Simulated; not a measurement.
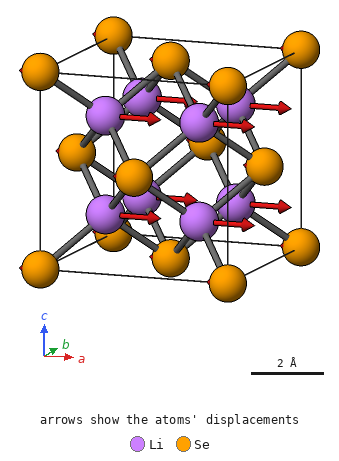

The lowest optical mode of a crystal of Li₂Se relaxed at 9 GPa, space group Fm-3m (No. 225), at the zone centre. Displacements are drawn as red arrows; their common scale and sign are arbitrary. Style: ball-and-stick. Shown: the conventional cell (4 times the calculation's cell), slightly off an axis. Lengths and directions refer to the drawn axes.

Level of theory: DFT PBEsol, scalar-relativistic, plane waves, PAW. Settings: plane-wave cutoff 420 eV; k-point mesh 8 × 8 × 8; occupations fixed; target pressure 9 GPa; no spin polarisation.

Frequencies are those without the non-analytic (LO–TO) term.

Is this crystal at a minimum with respect to the drawn distortion?

Yes: this softest mode has a real frequency, and so have all others here. That speaks for this wave vector alone: the rest of the zone isn't judged here. This is the T₁u mode (triply degenerate; one member of the set is drawn) at 383 cm⁻¹, the lowest optical level, infrared-active by symmetry. The Li sublattice moves against the Se sublattice, along a; the kinetic energy is shared as Li 85 %, Se 15 %. Its infrared intensity is 17 (D/Å)²/amu for the set. The value is the transverse one; the longitudinal partner lies at 455 cm⁻¹.

Time and hardware: the PBEsol phonon run behind this took 31 s (wall time) on one thread of Intel Xeon 6975P-C (Granite Rapids). Command: `dft run input.yaml --threads 1 --pin off --max-ram 1228MiB --backend cpu --events-out ev --progress --plain --runs-dir out`. The host was shared, and the program was a development build.
